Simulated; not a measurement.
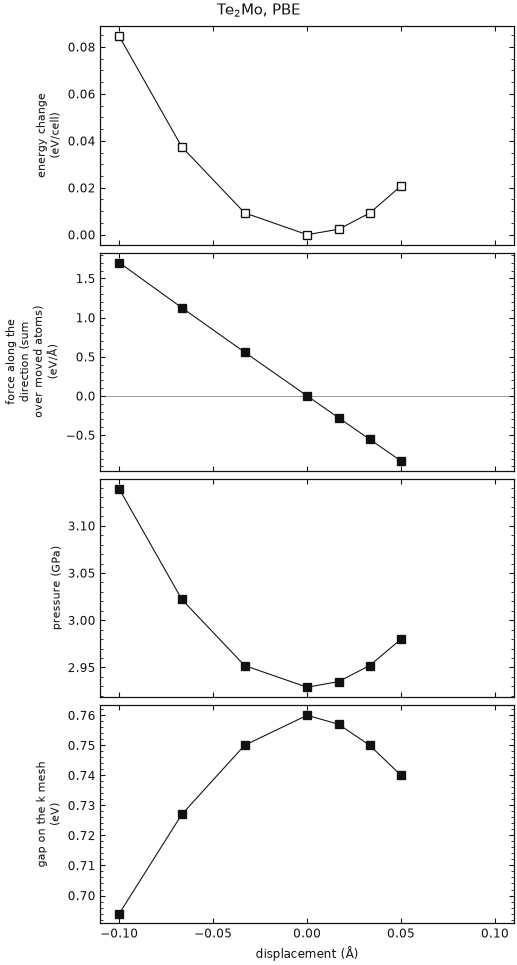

The plot gives the computed energy change, force along the direction (sum over moved atoms), pressure and gap on the k mesh against displacement for Te₂Mo, space group P6_3/mmc (No. 194).

The given structure:
```yaml
crystal:
  lattice:
    - [3.51820, 0.00000, 0.00000]
    - [-1.75910, 3.04685, 0.00000]
    - [0.00000, 0.00000, 13.97360]
  atoms:
    - { symbol: Te, position: [0.33333, 0.66667, 0.62100] }
    - { symbol: Te, position: [0.66667, 0.33333, 0.12100] }
    - { symbol: Te, position: [0.33333, 0.66667, 0.87900] }
    - { symbol: Te, position: [0.66667, 0.33333, 0.37900] }
    - { symbol: Mo, position: [0.33333, 0.66667, 0.25000] }
    - { symbol: Mo, position: [0.66667, 0.33333, 0.75000] }
```

How it was computed, with an electronic-structure code: one atom of a crystal moved along a line, all else fixed, by plane-wave density functional theory with PAW datasets, free energies less that of the undisturbed cell, pressure positive in compression; scalar-relativistic. Level: PBE, no spin polarisation.

| setting | value |
| --- | --- |
| wave cutoff | 420 eV |
| k mesh | 12×12×2 |
| occupations | Gaussian |
| smearing width | 0.05 eV |
| k shift | (0, 0, 0) (mesh steps) |
| start | as given |
| moved atom | 5 |
| direction | (0.5774, 0.5774, 0.5774) (Cartesian unit vector) |

The points at displacement 0.0667 Å, 0.0833 Å and 0.1000 Å are left out of the plot. What values does the calculation give there?

```
displacement (Å)  energy change (eV/cell)  force along the direction (sum over moved atoms) (eV/Å)  pressure (GPa)  gap on the k mesh (eV)
          0.0667                   0.0370                                                    -1.11           3.020                   0.727
          0.0833                   0.0576                                                    -1.38           3.070                   0.711
          0.1000                   0.0830                                                    -1.66           3.132                   0.692
```

Note: reference crystal is not relaxed.

Time and hardware: 10 of the runs behind this (PBE single point; inputs of 6 atoms) took 18 s to 2.3 min of wall time each (median 1.7 min), on 2 threads of Arm Neoverse N1. Launch command: `dft run input.yaml --threads 2 --pin off --max-ram 5120MiB --backend cpu --events-out ev --progress --plain --runs-dir out`. The hosts were shared with other jobs. The program was a development build.
